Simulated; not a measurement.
Run report: HfS2, single-point calculation (part 2 of 2)

HfS2 (slab, 12 atoms in the cell); DFT PBE, scalar-relativistic, plane waves, PAW, no spin polarisation; cutoff 420 eV, 7×4×1 k-mesh, Gaussian smearing of 0.05 eV. The structure derives from a Materials Project entry. It belongs to a series of runs on one base structure; here: (1 0 0) slab cut from the bulk.

**Output, continued**
```
  k-point 0: bands = ["-63.3291", "-62.4047", "-61.7690", "-60.9606", "-32.0836", "-31.9212", "-31.7227", "-31.0875", "-31.0492", "-31.0200", "-30.4474", "-30.4143", "-30.3668", "-29.6245", "-29.6037", "-29.5648", "-13.4340", "-13.3640", "-13.3235", "-13.3107", "-13.2940", "-13.2902", "-13.2148", "-13.1537", "-12.6371", "-12.5320", "-12.3648", "-12.3529", "-12.3480", "-12.3466", "-12.3400", "-12.3098", "-12.1965", "-11.8703", "-11.8395", "-11.7297", "-11.7147", "-11.7127", "-11.7094", "-11.7021", "-11.6084", "-11.4079", "-11.1303", "-10.9886", "-10.9235", "-10.9052", "-10.9050", "-10.9029", "-10.9017", "-10.8377", "-10.3132", "-10.0522", "-4.8409", "-4.5523", "-3.8238", "-3.7839", "-3.3551", "-3.1738", "-3.1564", "-2.7329", "-2.7200", "-2.5135", "-2.3670", "-2.2596", "-1.6098", "-1.5628", "-1.3883", "-1.3786", "-1.1871", "-0.6478", "-0.5991", "0.0241", "0.1458", "0.2722", "0.3830", "0.6861", "0.8179", "1.0530", "1.2077", "1.5163", "1.7278", "1.7308", "1.9850", "2.6557", "2.7559", "3.0283", "3.3892", "3.6407", "3.7539", "4.2293", "4.4637", "4.5877"]
  k-point 1: bands = ["-63.3291", "-62.4047", "-61.7690", "-60.9606", "-32.0836", "-31.9212", "-31.7227", "-31.0875", "-31.0492", "-31.0200", "-30.4474", "-30.4144", "-30.3668", "-29.6245", "-29.6037", "-29.5648", "-13.4283", "-13.3644", "-13.3235", "-13.3104", "-13.2940", "-13.2888", "-13.2148", "-13.1458", "-12.6464", "-12.5270", "-12.3649", "-12.3529", "-12.3479", "-12.3466", "-12.3400", "-12.3134", "-12.1889", "-11.8772", "-11.8384", "-11.7297", "-11.7147", "-11.7127", "-11.7094", "-11.7021", "-11.6163", "-11.4004", "-11.1430", "-10.9869", "-10.9236", "-10.9052", "-10.9050", "-10.9029", "-10.9017", "-10.8428", "-10.3067", "-10.0714", "-4.8545", "-4.4414", "-3.8554", "-3.7421", "-3.3867", "-3.1550", "-3.1195", "-2.7254", "-2.7117", "-2.5672", "-2.3682", "-2.1848", "-1.5931", "-1.5660", "-1.4245", "-1.3728", "-1.2293", "-0.6798", "-0.5983", "0.0011", "0.0711", "0.2811", "0.4003", "0.6564", "0.6962", "1.0454", "1.1878", "1.4313", "1.7263", "1.7332", "2.0137", "2.6583", "2.7473", "3.1649", "3.3880", "3.7135", "3.7686", "4.3055", "4.4659", "4.6230"]
  k-point 2: bands = ["-63.3291", "-62.4047", "-61.7690", "-60.9606", "-32.0836", "-31.9212", "-31.7227", "-31.0875", "-31.0492", "-31.0200", "-30.4474", "-30.4144", "-30.3668", "-29.6245", "-29.6037", "-29.5648", "-13.4227", "-13.3648", "-13.3235", "-13.3102", "-13.2940", "-13.2874", "-13.2148", "-13.1371", "-12.6570", "-12.5217", "-12.3649", "-12.3529", "-12.3479", "-12.3466", "-12.3400", "-12.3168", "-12.1809", "-11.8855", "-11.8367", "-11.7297", "-11.7146", "-11.7127", "-11.7094", "-11.7021", "-11.6238", "-11.3923", "-11.1566", "-10.9851", "-10.9236", "-10.9052", "-10.9050", "-10.9029", "-10.9017", "-10.8476", "-10.2992", "-10.0916", "-4.8658", "-4.3207", "-3.8687", "-3.7245", "-3.4207", "-3.1536", "-3.0458", "-2.7307", "-2.6966", "-2.6221", "-2.3695", "-2.1243", "-1.5692", "-1.5368", "-1.4873", "-1.3670", "-1.3037", "-0.7036", "-0.5975", "-0.0768", "0.0649", "0.2900", "0.4179", "0.5850", "0.6398", "1.0376", "1.1707", "1.3522", "1.7248", "1.7271", "2.0308", "2.6609", "2.7391", "3.2914", "3.3868", "3.7834", "3.8146", "4.1899", "4.4682", "4.6544"]
  k-point 11: bands = ["-63.3266", "-62.4019", "-61.7662", "-60.9578", "-32.0752", "-31.9070", "-31.8217", "-31.1409", "-31.0687", "-31.0361", "-30.4861", "-30.4280", "-30.4034", "-29.6831", "-29.6063", "-29.5926", "-13.3628", "-13.3515", "-13.3415", "-13.3031", "-13.2989", "-13.2409", "-13.2133", "-12.6329", "-12.5468", "-12.3680", "-12.3598", "-12.3586", "-12.3489", "-12.3461", "-12.3088", "-12.2673", "-11.8640", "-11.8265", "-11.7257", "-11.7187", "-11.7183", "-11.7133", "-11.7131", "-11.6364", "-11.5137", "-11.1552", "-11.0645", "-10.9184", "-10.9165", "-10.9114", "-10.9061", "-10.9032", "-10.8631", "-10.7451", "-10.1297", "-9.8761", "-4.9215", "-4.8612", "-4.1162", "-3.8372", "-3.4846", "-3.3601", "-3.3065", "-2.9875", "-2.8173", "-2.6800", "-2.5116", "-2.3385", "-2.1916", "-1.9858", "-1.8693", "-1.6584", "-1.5262", "-1.3402", "-0.9584", "-0.8004", "-0.4124", "-0.2584", "0.2664", "0.5172", "0.6816", "0.7609", "0.9441", "1.8342", "2.2055", "2.2499", "2.3386", "3.0233", "3.3193", "3.5027", "3.8555", "4.1396", "4.1935", "4.2686", "4.9855", "5.2308"]
```

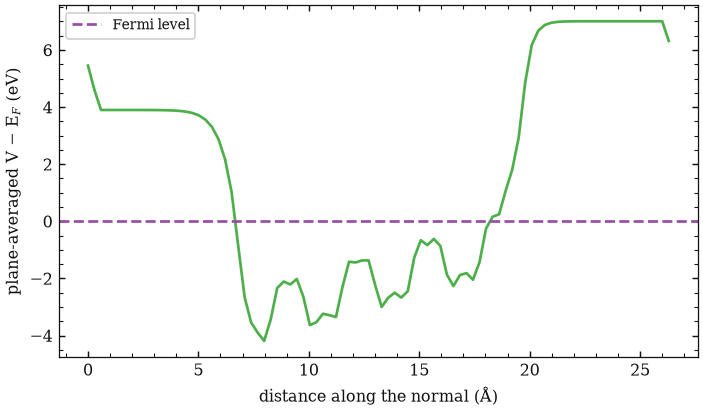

Plane average of the electrostatic potential energy of an electron across the cell, from the Fermi level. The vacuum level lies 7.01 eV above the Fermi level on the upper side and 3.90 eV on the lower.

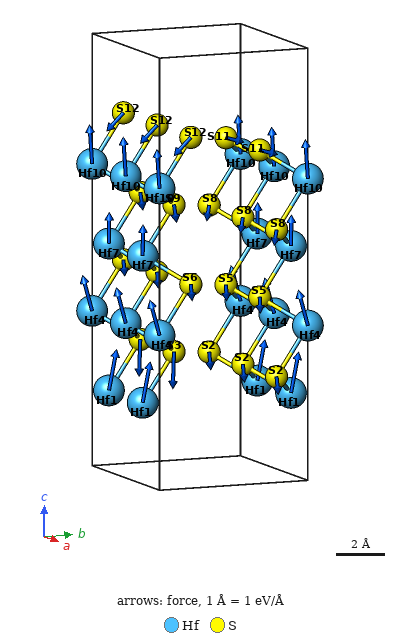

Forces on the atoms as blue arrows (ball-and-stick view of the 2 × 1 repeat of the cell, with the vacuum cut short, seen slightly off an axis; atoms are numbered from 1 in the order of the input). The largest act on Hf1 (1.81 eV/Å); Hf10 (1.72 eV/Å); Hf4 (1.64 eV/Å); S3 (1.63 eV/Å), among others. The geometry is not a stationary point of this energy.

The run was set up as follows.

**The input**
```yaml
crystal:
  lattice:
    - [3.6514120954, 0.0, 0.0]
    - [0.0, 6.8573391148, 0.0]
    - [0.0, 0.0, 26.5947906591]
  atoms:
    - { symbol: Hf, position: [0.5, 0.0, 0.282010116] }
    - { symbol: S, position: [0.0, 0.7890125697, 0.3216446404] }
    - { symbol: S, position: [0.5, 0.2109874303, 0.3612791648] }
    - { symbol: Hf, position: [0.0, 0.0, 0.4009136891] }
    - { symbol: S, position: [0.5, 0.7890125697, 0.4405482135] }
    - { symbol: S, position: [0.0, 0.2109874303, 0.4801827378] }
    - { symbol: Hf, position: [0.5, 0.0, 0.5198172622] }
    - { symbol: S, position: [0.0, 0.7890125697, 0.5594517865] }
    - { symbol: S, position: [0.5, 0.2109874303, 0.5990863109] }
    - { symbol: Hf, position: [0.0, 0.0, 0.6387208352] }
    - { symbol: S, position: [0.5, 0.7890125697, 0.6783553596] }
    - { symbol: S, position: [0.0, 0.2109874303, 0.717989884] }
basis:
  ecutwfc: 420
kpoints:
  mp_grid: { grid: [7, 4, 1] }
hamiltonian:
  xc: pbe
scf:
  occupations: { method: gaussian, width: 0.05 }
output:
  forces: true
  stress: true
  eigenvalues: true
efield:
  axis: 3
  dipole_correction: true
  ramp_width: 0.04
```

Launch command:
```bash
dft run input.yaml --threads 1 --pin off --max-ram 2560MiB --backend cpu --events-out ev --progress --plain --runs-dir out
```

**Summary**

- outcome: converged
- electrons treated: 152
- free energy: −70113.1678 eV
- work function, top face: 7.01 eV
- work function, bottom face: 3.90 eV
- Fermi energy: 0.661 eV
- gap on the k-point mesh: none (metallic)
- work function (upper face): 7.01 eV
- largest force (length of the vector): 1.806 eV/Å
- hardware: 1 thread of Oxide Virtual Turin-like (Zen 5), 32 GiB of memory available, shared host
- wall time: 66 s
- peak memory: 1 GiB

**Remarks**

Spin–orbit coupling is left out, which matters for Hf.
